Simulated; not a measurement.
The calculation's input:

```
crystal:
  lattice:
    - [-2.8669354486, 4.9656778589, 0.0]
    - [-5.7338708971, 0.0, 0.0]
    - [-1.4334677243, 2.4828389295, 5.0914149207]
  atoms:
    - { symbol: Ta, position: [0.7916666667, 0.1666666667, 0.75] }
    - { symbol: Ta, position: [0.2916666667, 0.1666666667, 0.75] }
    - { symbol: Ta, position: [0.7916666667, 0.6666666667, 0.75] }
    - { symbol: Ta, position: [0.2916666667, 0.6666666667, 0.75] }
    - { symbol: Ta, position: [0.2083333333, 0.3333333333, 0.25] }
    - { symbol: Ta, position: [0.7083333333, 0.3333333333, 0.25] }
    - { symbol: Ta, position: [0.2083333333, 0.8333333333, 0.25] }
    - { symbol: Ta, position: [0.7083333333, 0.8333333333, 0.25] }
basis:
  ecutwfc: 420
kpoints:
  mp_grid: { grid: [14, 14, 14] }
hamiltonian:
  xc: pbesol
scf:
  occupations: { method: gaussian, width: 0.15 }
output:
  forces: true
  stress: true
  eigenvalues: true
  write_density: true
  write_potential: true
  elf: true
  volumetric_format: npy
```

Launched as:

```sh
dft run input.yaml --threads 1 --pin off --max-ram 2560MiB --backend cpu --events-out ev --progress --plain --runs-dir out
```

Space group P6₃/mmc; a structure from a database of computed crystals, not necessarily the ambient phase.

The calculation used DFT PBEsol, scalar-relativistic, plane waves, PAW.

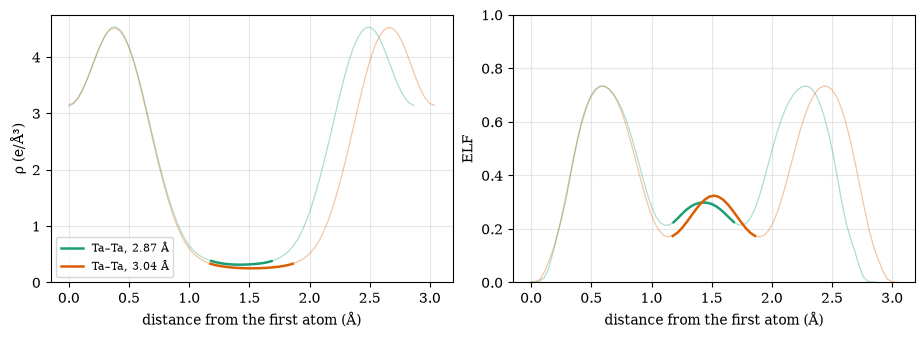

Ta. Valence charge density (pseudo) and ELF along straight lines between neighbouring atoms. Thin, pale parts lie inside the atomic spheres.

Core electrons are frozen (PAW), and the valence fields are smoothed inside the atomic spheres.

### What can be read from the curves?

Ta–Ta (2.87 Å): the density is about 0.32 e/Å³ at the midpoint; the ELF is about 0.30 at the midpoint; no localised pair shows between them.
Ta–Ta (3.04 Å): the density is about 0.25 e/Å³ at the midpoint; the ELF is about 0.30 at the midpoint.

Cost: the PBEsol single point behind this (8 atoms in its input) took 5.7 min of wall time on one thread of Arm Neoverse V1, with a peak memory of 2.3 GiB. The host was shared with other jobs. The program was a development build.
